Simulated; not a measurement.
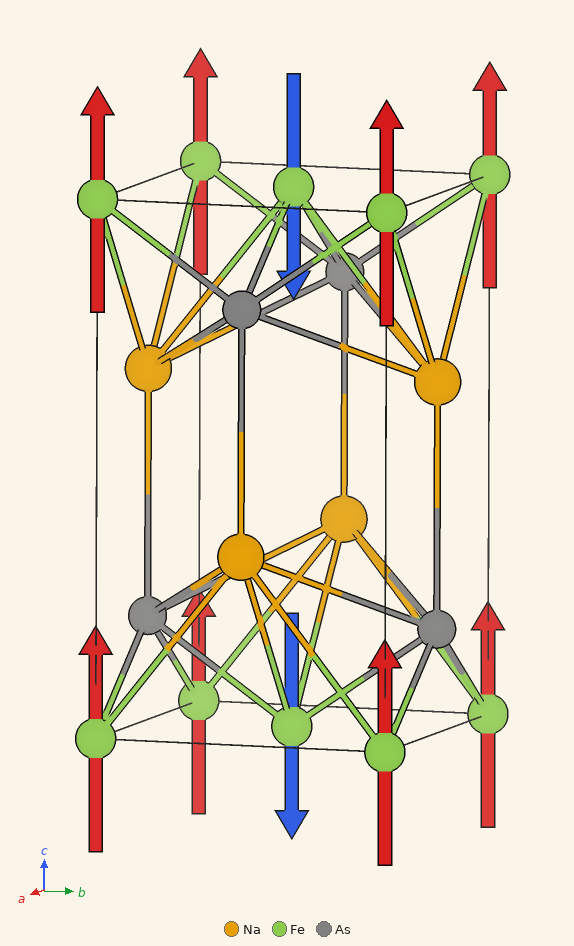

Ball-and-stick representation of a periodic structure, projected slightly off an axis. The simulation cell is outlined; an atom on or near a face, edge or corner is repeated at each equivalent position. Arrows are the site magnetic moments above 0.25 μB (those induced on non-metal atoms are left out); longer means larger, and red and blue are up and down (without spin-orbit coupling the axis itself is arbitrary).

This is the state reached for NaFeAs. Method used: DFT PBE, scalar-relativistic, plane waves, PAW. It ran with 420 eV cutoff, k-point mesh 8×8×4, Gaussian smearing of 0.05 eV, collinear spins.

Question: Classify the order and state the moments.

Answer: Antiferromagnetic (within this cell). Site moments: 1 Fe +1.8 μB and 1 Fe −1.8 μB. The net spin moment of the whole cell is 0.0 μB.

The model was built from a structure listed in the Materials Project. The cell was then strained or its atoms displaced on purpose. A calculation with the program used it as input.

Time and hardware: the PBE single point behind this (6 atoms in its input) needed 53 s on 4 threads of Arm Neoverse V2, with a peak memory of 0.92 GiB. The command was `dft run input.yaml --threads 4 --pin off --max-ram 7168MiB --backend cpu --events-out ev --progress --plain --runs-dir out`. The host was shared, and the program was a development build.
